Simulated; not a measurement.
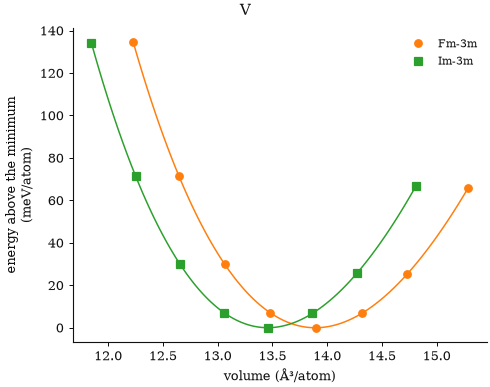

The figure shows the energy above the minimum against volume, with one curve for each structure, for V. Each energy curve has its own zero, so the curves don't rank the structures.

Calculation: third-order Birch-Murnaghan fit to density functional energies at scaled volumes of the given relaxed cell, shape and atoms relaxed at each volume (as far as symmetry leaves them free); energies count from the fitted minimum; plane waves with PAW datasets, Γ-centred k mesh. Level: PBE, no spin polarisation.

wave cutoff 420 eV; occupations Gaussian; smearing width 0.1 eV.

Settings that differ: Fm-3m: k mesh 18×18×18; Im-3m: k mesh 20×20×20.

Q: Order the curves by fitted equilibrium volume, smallest first.

A: Im-3m 13.46, Fm-3m 13.89 Å³/atom.

Q: Order the curves by fitted bulk modulus, smallest first.

A: Fm-3m 176, Im-3m 183 GPa.

Wall-clock times, where recorded: PBE single point (14 runs), 1.9 to 3.2 s each; PBE cell relaxation (2 runs), 9.4 to 12 s each. They ran on one thread of Arm Neoverse V1. This isn't a like-for-like benchmark. The hosts were shared with other jobs. The program was a development build.
